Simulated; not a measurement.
## Single-point calculation of TiSi (part 2 of 2)

Continued. System: TiSi (slab, 24 atoms in the cell). Method: DFT PBE, scalar-relativistic, plane waves, PAW, no spin polarisation; cutoff 420 eV, 10×4×1 k-mesh, Gaussian smearing of 0.1 eV. The structure derives from an entry of the Crystallography Open Database. It belongs to a series of runs on one base structure; here: (0 1 1) slab cut from the bulk.

Geometry of the input (Å; fractional positions):
```
3.6297  0.0000  0.0000
0.0000  8.7191  0.0000
0.0000  0.0000  25.1614
Si 0.0000  0.9379  0.2981
Si 0.5000  0.4379  0.2981
Ti 0.5000  0.7466  0.3348
Ti 0.0000  0.2466  0.3348
Si 0.0000  0.5552  0.3715
Si 0.5000  0.0552  0.3715
Ti 0.0000  0.8639  0.4082
Ti 0.5000  0.3639  0.4082
Si 0.0000  0.1726  0.4449
Si 0.5000  0.6726  0.4449
Ti 0.5000  0.9812  0.4816
Ti 0.0000  0.4812  0.4816
Si 0.0000  0.7899  0.5184
Si 0.5000  0.2899  0.5184
Ti 0.0000  0.0986  0.5551
Ti 0.5000  0.5986  0.5551
Si 0.0000  0.4072  0.5918
Si 0.5000  0.9072  0.5918
Ti 0.5000  0.2159  0.6285
Ti 0.0000  0.7159  0.6285
Si 0.0000  0.0246  0.6652
Si 0.5000  0.5246  0.6652
Ti 0.0000  0.3332  0.7019
Ti 0.5000  0.8332  0.7019
```

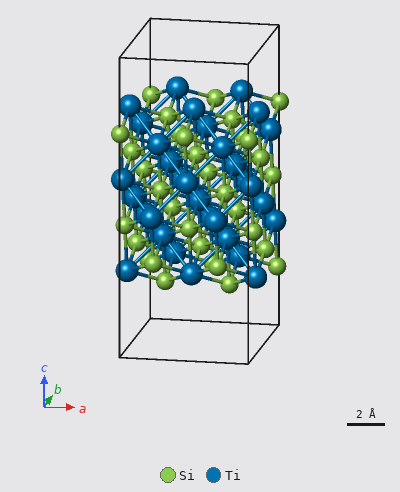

Figure 1. The structure (ball-and-stick view of the 2 × 1 repeat of the cell, with the vacuum cut short, seen slightly off an axis). An atom can appear more than once, as a periodic image.

What the program printed, continued
```
SCF iter   1: F=—  HF=-37630.844913 eV  |F-HF|=—  |Δ(HF+E_count)|=         —  Δρ=8.85e-3  dr2=7.21e0  ethr=1.77e-3  p=0.301 e·Å  D=6.85e-2 V/Å  ΔV_dip=-1.72 eV  dr2_dipole=3.14e0  V_vac-E_F(+/−)=2.99/4.72 eV  ⟨swp⟩=9.0  Hψ=10429  notcnv=0
efield: sawtooth ramp at fractional position 0.9800 (placed from the atoms, in the widest stretch of the axis that holds none; the zero of the levels goes with the place), width 0.0400; the density the first Hamiltonian is built on has a dipole p = 0.301 e·Å; the dipole correction subtracts the counter field D = 6.85e-2 V/Å, which shifts the + side's vacuum level by -1.72 eV against the − side's; the planar-averaged density in the ramp window peaks in size at 2.7e-5 e/Å³
preconditioner: auto → LDOS  [metal: Δε(μ)=0.018 eV  Ē_g=4.667 eV  σ=0.100 eV  W_gap=0.10  n_scr=134 (ndim 8)  ℏωp=12.9 eV  f_vac=0.468  D(μ)=18.46/eV (n_scr^D=114)  β→1.0]
SCF iter   2: F=—  HF=-37630.764355 eV  |F-HF|=—  |Δ(HF+E_count)|=   8.06e-2  Δρ=3.15e-3  dr2=3.62e-1  ethr=1.77e-3  p=0.321 e·Å  D=7.30e-2 V/Å  ΔV_dip=-1.84 eV  dr2_dipole=1.34e-1  V_vac-E_F(+/−)=3.00/4.83 eV  ⟨swp⟩=1.9  Hψ=2568  notcnv=0  defer=82
SCF iter   3: F=—  HF=-37630.759639 eV  |F-HF|=—  |Δ(HF+E_count)|=   4.72e-3  Δρ=7.79e-4  dr2=1.87e-2  ethr=1.88e-4  p=0.320 e·Å  D=7.27e-2 V/Å  ΔV_dip=-1.83 eV  dr2_dipole=6.90e-3  V_vac-E_F(+/−)=2.99/4.82 eV  ⟨swp⟩=1.9  Hψ=2367  notcnv=0  defer=205
SCF iter   4: F=—  HF=-37630.759210 eV  |F-HF|=—  |Δ(HF+E_count)|=   4.29e-4  Δρ=1.79e-4  dr2=8.05e-4  ethr=9.77e-6  p=0.321 e·Å  D=7.30e-2 V/Å  ΔV_dip=-1.84 eV  dr2_dipole=1.79e-4  V_vac-E_F(+/−)=2.98/4.82 eV  ⟨swp⟩=2.0  Hψ=2798  notcnv=0  defer=205
SCF iter   5: F=—  HF=-37630.759297 eV  |F-HF|=—  |Δ(HF+E_count)|=   8.67e-5  Δρ=1.00e-4  dr2=1.58e-4  ethr=4.19e-7  p=0.323 e·Å  D=7.34e-2 V/Å  ΔV_dip=-1.85 eV  dr2_dipole=1.81e-6  V_vac-E_F(+/−)=2.97/4.82 eV  ⟨swp⟩=2.7  Hψ=2897  notcnv=0  defer=205
SCF iter   6: F=—  HF=-37630.759303 eV  |F-HF|=—  |Δ(HF+E_count)|=   5.81e-6  Δρ=3.70e-5  dr2=2.38e-5  ethr=8.25e-8  p=0.324 e·Å  D=7.36e-2 V/Å  ΔV_dip=-1.85 eV  dr2_dipole=2.46e-6  V_vac-E_F(+/−)=2.97/4.82 eV  ⟨swp⟩=2.4  Hψ=2555  notcnv=0  defer=205
SCF iter   7: F=—  HF=-37630.758975 eV  |F-HF|=—  |Δ(HF+E_count)|=   3.28e-4  Δρ=1.30e-5  dr2=3.58e-6  ethr=1.24e-8  p=0.324 e·Å  D=7.37e-2 V/Å  ΔV_dip=-1.85 eV  dr2_dipole=4.27e-8  V_vac-E_F(+/−)=2.96/4.82 eV  ⟨swp⟩=2.3  Hψ=2984  notcnv=0  defer=71
SCF iter   8: F=—  HF=-37630.758975 eV  |F-HF|=—  |Δ(HF+E_count)|=   4.19e-7  Δρ=4.66e-6  dr2=6.67e-7  ethr=1.86e-9  p=0.325 e·Å  D=7.38e-2 V/Å  ΔV_dip=-1.86 eV  dr2_dipole=5.17e-9  V_vac-E_F(+/−)=2.96/4.82 eV  ⟨swp⟩=2.3  Hψ=2542  notcnv=0  defer=71
SCF iter   9: F=-37630.758975 eV  HF=-37630.758975 eV  |F-HF|=1.73e-8  |Δ(HF+E_count)|=   8.79e-8  Δρ=1.67e-6  dr2=5.13e-8  ethr=5.21e-11  p=0.325 e·Å  D=7.38e-2 V/Å  ΔV_dip=-1.86 eV  dr2_dipole=4.45e-9  V_vac-E_F(+/−)=2.96/4.82 eV  ⟨swp⟩=23.7  Hψ=20926  notcnv=0
SCF 1 converged in 9 iterations: F = -37630.758975 eV  dr2 = 5.13e-8
  greatest PAW one-centre occupation: 0.999 electrons in one spin orbital (limit 2), on the Ti atom at site 3 (counted from 0), in its partial waves of l = 0
WARN: The output density's exchange-correlation potential varies sharply where the density is thin. Do not read a vacuum level from v_tot or v_xc, or from such a field of the output density. On a cell that repeats whose density bears no net charge and no dipole along the vacuum's axis use v_es (v_loc + v_h of the components); under efield.dipole_correction with no amplitude use v_es + v_field, which holds any external_charges[].barrier, or the levels of the report's work_function block, which leave it out; under a non-zero efield.amplitude the vacuum is tilted and has no level; on a cell that repeats and bears such a dipole with no correction it is tilted too, and efield.dipole_correction with no amplitude gives each side of its ramp a level where efield: is served; in a cell that repeats whose density bears a net charge (total_charge, or a fill off its count) it is curved and has none; of a slab under crystal.periodic whose density bears no net charge use v_es, which has a level on each side, short of where the two are joined; of another it falls or rises all the way out and has none; of a slab beside external_charges read slab_vacuum_level instead, which it has where they leave it neutral. The grid or the basis barely resolves most such structure, and the values can differ between equally converged runs; as a rule a tighter scf.convergence.dr2_threshold does not remove it. Where the density itself ripples (under the LDA too) a higher basis.ecutwfc lessens it. The files hold the spikes' plane waves up to the density's cutoff. Files: v_tot_of_output_density and the like, and their columns of v_z.tsv (output.write_potential); v_xc_of_output_density and the like, and their columns of v_comp_z.tsv (output.write_potential_components). Measured: with its Gaussian average of σ = 0.25 Å subtracted twice, the exchange-correlation potential is over 0.1 eV at 361 of the grid points where the equally averaged density (valence and model cores) is under 1e-3 e/Å³, and 0.264 eV at the most among them, at an averaged density of 5.5e-8 e/Å³. The input density's (outcome.potential() and, of a run that writes arrays, v_tot and v_xc) is over 0.1 eV, so measured, at 5 points of its own thin density, 0.119 eV at the most. See output.write_potential in the manual, Limitations
SCF converged after 9 iterations
Free energy (F): -37630.758975 eV
Harris-Foulkes:  -37630.758975 eV  (|F-HF|=1.73e-8)
Internal energy: -37630.662072 eV  (E = F + TS)
E sigma→0 (E₀):  -37630.710524 eV
Entropy (-TS):   -0.096903 eV (-4.038 meV/atom)
Fermi energy:    3.752736 eV
Dipole field:    D = 0.073860 V/Å  (p = 0.325028 e·Å, saw-weighted, corrected)
Work function:   Φ+ = 2.9603 eV   Φ− = 4.8188 eV
Levels:          The Fermi level and band energies are counted from a zero that moves with the ramp; work functions are not
--- Per-component energies (eV) ---
  E_band       = -3368.448373
  E_kinetic    = 3769.189492
  E_local      = -149736.478659  (includes V_loc(G=0)·N_el)
  E_nonlocal   = 410.599905
  E_hartree    = 73156.922353
  E_xc         = -1839.997067
  E_vxc        = -2035.346450  (∫ρ·V_xc dr)
  E_paw        = -18727.585738  (= ΣΔE_a)
  E_vpaw       = -2086.981551  (= ΣTr[D̂ρ^β])
  E_aug_tail   = 0.001696  (compensation charges beyond the density's cutoff)
  E_efield     = 0.012003  (sawtooth field / dipole correction)
  E_vefield    = -3.251010  (∫n·V_field dr)
  E_ewald      = 55336.673943
  E_smearing   = -0.096903  (= −TS)
  E_closure    = 0.000000  (closes the sum)
  Σ components = -37630.758975   (vs F -37630.758975, Δ=0.00e0)
--- Forces (eV/Å), atoms counted from 1 ---
  atom   1  Si     0.00000000     1.17935623     0.97464184
  atom   2  Si     0.00000000     1.17935623     0.97464184
  atom   3  Ti    -0.00000000    -0.66759969    -0.49424762
  atom   4  Ti    -0.00000000    -0.66759969    -0.49424762
  atom   5  Si     0.00000000    -0.19722652    -0.41231024
  atom   6  Si     0.00000000    -0.19722652    -0.41231024
  atom   7  Ti     0.00000000    -0.29137839    -0.03468750
  atom   8  Ti     0.00000000    -0.29137839    -0.03468750
  atom   9  Si     0.00000000    -0.07766471    -0.05482420
  atom  10  Si     0.00000000    -0.07766471    -0.05482420
  atom  11  Ti     0.00000000    -0.08287050    -0.07478003
  atom  12  Ti     0.00000000    -0.08287050    -0.07478003
  atom  13  Si    -0.00000000     0.02062444     0.06288843
  atom  14  Si    -0.00000000     0.02062444     0.06288843
  atom  15  Ti    -0.00000000     0.12247364    -0.17218981
  atom  16  Ti    -0.00000000     0.12247364    -0.17218981
  atom  17  Si    -0.00000000     0.02477519     0.28383160
  atom  18  Si    -0.00000000     0.02477519     0.28383160
  atom  19  Ti     0.00000000     0.02491521     0.68512530
  atom  20  Ti     0.00000000     0.02491521     0.68512530
  atom  21  Si     0.00000000    -0.31503565     0.24055518
  atom  22  Si     0.00000000    -0.31503565     0.24055518
  atom  23  Ti     0.00000000     0.25961234    -1.00397360
  atom  24  Ti     0.00000000     0.25961234    -1.00397360
  max |Σ_I F_I| component: 5.87e-5 eV/Å
--- Stress (GPa, compression-positive) ---
       -1.717139       0.000000       0.000000
        0.000000      -2.410150      -0.576963
        0.000000      -0.576964      -1.132038
  P = ⅓ Tr σ = -1.7531 GPa (-17.531 kbar)
--- Band table (eV; the first three rows and the last of 18) ---
  k-point 0: bands = ["-53.4610", "-53.4608", "-53.1202", "-53.1200", "-52.8816", "-52.8805", "-52.8167", "-52.8164", "-52.7608", "-52.7604", "-52.7470", "-52.7461", "-29.9184", "-29.9174", "-29.7494", "-29.7456", "-29.5858", "-29.5850", "-29.5195", "-29.5177", "-29.3891", "-29.3879", "-29.3686", "-29.3569", "-29.3322", "-29.3058", "-29.2795", "-29.2754", "-29.2587", "-29.2525", "-29.2297", "-29.2273", "-29.2080", "-29.1994", "-29.1928", "-29.1760", "-29.1009", "-29.1004", "-29.0859", "-29.0856", "-28.9812", "-28.9804", "-28.9122", "-28.9107", "-28.9061", "-28.9048", "-28.8085", "-28.8069", "-7.6772", "-6.8586", "-6.5271", "-6.1262", "-5.6819", "-5.3815", "-4.3733", "-4.3280", "-3.1830", "-2.8389", "-2.3505", "-2.1028", "-1.2278", "-1.0275", "-0.1076", "-0.0010", "0.2291", "0.3354", "0.5082", "0.5291", "0.6446", "0.7970", "1.0235", "1.2756", "1.3101", "1.5760", "1.7148", "1.8085", "2.1260", "2.2109", "2.2412", "2.6122", "2.6529", "2.6704", "2.6930", "2.7494", "2.9426", "3.0360", "3.0527", "3.0559", "3.1513", "3.1633", "3.3599", "3.3879", "3.4496", "3.4908", "3.5577", "3.8883", "3.8885", "3.9338", "3.9653", "3.9946", "4.1554", "4.2237", "4.2614", "4.2671", "4.3127", "4.3579", "4.4398", "4.5688", "4.5733", "4.6822", "4.7219", "4.9132", "4.9223", "4.9776", "5.1632", "5.2632", "5.2860", "5.2993", "5.2997", "5.4229"]
  k-point 1: bands = ["-53.4610", "-53.4609", "-53.1202", "-53.1200", "-52.8814", "-52.8806", "-52.8167", "-52.8164", "-52.7607", "-52.7605", "-52.7469", "-52.7462", "-29.9182", "-29.9175", "-29.7489", "-29.7462", "-29.5857", "-29.5851", "-29.5192", "-29.5179", "-29.3889", "-29.3880", "-29.3669", "-29.3586", "-29.3289", "-29.3104", "-29.2788", "-29.2759", "-29.2579", "-29.2536", "-29.2294", "-29.2277", "-29.2058", "-29.2001", "-29.1904", "-29.1784", "-29.1008", "-29.1004", "-29.0859", "-29.0857", "-28.9811", "-28.9805", "-28.9120", "-28.9109", "-28.9059", "-28.9050", "-28.8082", "-28.8072", "-7.5666", "-6.8183", "-6.7623", "-6.2088", "-5.6143", "-5.3715", "-4.3333", "-4.3054", "-3.1265", "-2.8727", "-2.0576", "-2.0305", "-1.2659", "-1.0242", "-0.4824", "-0.0697", "0.0289", "0.0695", "0.5325", "0.5979", "0.7526", "0.8821", "0.9229", "1.3912", "1.4131", "1.5705", "1.6026", "1.8383", "1.9114", "2.1520", "2.3316", "2.4789", "2.6435", "2.7652", "2.7866", "2.9387", "2.9856", "3.0103", "3.0800", "3.1615", "3.1972", "3.2704", "3.4266", "3.4904", "3.5634", "3.5781", "3.7231", "3.8345", "3.8793", "3.9520", "3.9941", "4.0960", "4.1199", "4.2025", "4.3740", "4.4030", "4.4765", "4.4858", "4.5146", "4.6324", "4.6808", "4.7029", "4.7847", "4.8059", "4.8567", "4.8990", "5.0231", "5.1959", "5.2343", "5.2628", "5.4239", "5.4361"]
  k-point 2: bands = ["-53.4609", "-53.4609", "-53.1201", "-53.1201", "-52.8810", "-52.8810", "-52.8165", "-52.8165", "-52.7606", "-52.7606", "-52.7466", "-52.7466", "-29.9179", "-29.9179", "-29.7475", "-29.7475", "-29.5854", "-29.5854", "-29.5186", "-29.5186", "-29.3885", "-29.3885", "-29.3627", "-29.3627", "-29.3203", "-29.3203", "-29.2773", "-29.2773", "-29.2559", "-29.2559", "-29.2285", "-29.2285", "-29.2022", "-29.2022", "-29.1844", "-29.1844", "-29.1006", "-29.1006", "-29.0858", "-29.0858", "-28.9808", "-28.9808", "-28.9114", "-28.9114", "-28.9055", "-28.9055", "-28.8077", "-28.8077", "-7.2546", "-7.2546", "-6.5034", "-6.5034", "-5.4597", "-5.4597", "-4.2869", "-4.2869", "-2.9825", "-2.9825", "-1.7265", "-1.7265", "-1.3420", "-1.3420", "-0.5759", "-0.5759", "0.1585", "0.1585", "0.3617", "0.3617", "1.0115", "1.0115", "1.0698", "1.0698", "1.4429", "1.4429", "1.7118", "1.7118", "1.9963", "1.9963", "2.5467", "2.5467", "2.5789", "2.5789", "2.8811", "2.8811", "3.0814", "3.0814", "3.1669", "3.1669", "3.3729", "3.3729", "3.6173", "3.6173", "3.6323", "3.6323", "3.8955", "3.8955", "4.0355", "4.0355", "4.0829", "4.0829", "4.2579", "4.2579", "4.4216", "4.4216", "4.4649", "4.4649", "4.6219", "4.6219", "4.6244", "4.6244", "4.8164", "4.8164", "4.8641", "4.8641", "4.9487", "4.9487", "5.2072", "5.2072", "5.2693", "5.2693"]
  k-point 17: bands = ["-53.4571", "-53.4571", "-53.1142", "-53.1142", "-52.8496", "-52.8496", "-52.8035", "-52.8035", "-52.7785", "-52.7785", "-52.7676", "-52.7676", "-29.9169", "-29.9169", "-29.7468", "-29.7468", "-29.6413", "-29.6413", "-29.5269", "-29.5269", "-29.4607", "-29.4607", "-29.3610", "-29.3610", "-29.3194", "-29.3194", "-29.3140", "-29.3140", "-29.2798", "-29.2798", "-29.2414", "-29.2414", "-29.2243", "-29.2243", "-29.2022", "-29.2022", "-29.1331", "-29.1331", "-29.1224", "-29.1224", "-28.9378", "-28.9378", "-28.9212", "-28.9212", "-28.8260", "-28.8260", "-28.8223", "-28.8223", "-4.8085", "-4.8085", "-4.7739", "-4.7739", "-4.3502", "-4.3502", "-4.2126", "-4.2126", "-3.7911", "-3.7911", "-3.1211", "-3.1211", "-1.7297", "-1.7297", "-0.6825", "-0.6825", "-0.3522", "-0.3522", "0.2887", "0.2887", "0.5970", "0.5970", "0.6182", "0.6182", "0.9018", "0.9018", "1.1289", "1.1289", "1.1499", "1.1499", "1.3509", "1.3509", "1.6531", "1.6531", "2.2745", "2.2745", "2.4399", "2.4399", "2.6898", "2.6898", "2.9213", "2.9213", "2.9704", "2.9704", "3.2997", "3.2997", "3.3894", "3.3894", "3.6133", "3.6133", "3.9384", "3.9384", "4.1977", "4.1977", "4.4268", "4.4268", "4.7570", "4.7570", "4.9153", "4.9153", "5.1269", "5.1269", "5.2592", "5.2592", "5.4071", "5.4071", "5.4860", "5.4860", "5.6407", "5.6407", "5.7378", "5.7378"]
```

Key numbers

| quantity | value |
| --- | --- |
| outcome | converged |
| electrons treated | 192 |
| free energy | −37630.7590 eV |
| work function, top face | 2.96 eV |
| work function, bottom face | 4.82 eV |
| Fermi energy | 3.753 eV |
| gap on the k-point mesh | none (metallic) |
| work function (upper face) | 2.96 eV |
| largest force (length of the vector) | 1.530 eV/Å |
| hardware | 2 threads of Intel Xeon (Sapphire Rapids), 16 GiB of memory available, shared host |
| wall time | 2.3 min (CPU time 4.6 min) |
| peak memory | 2.1 GiB |

Remarks

Warnings of the run: the structure was made exactly symmetric; the exchange-correlation potential is rough where the density is thin.
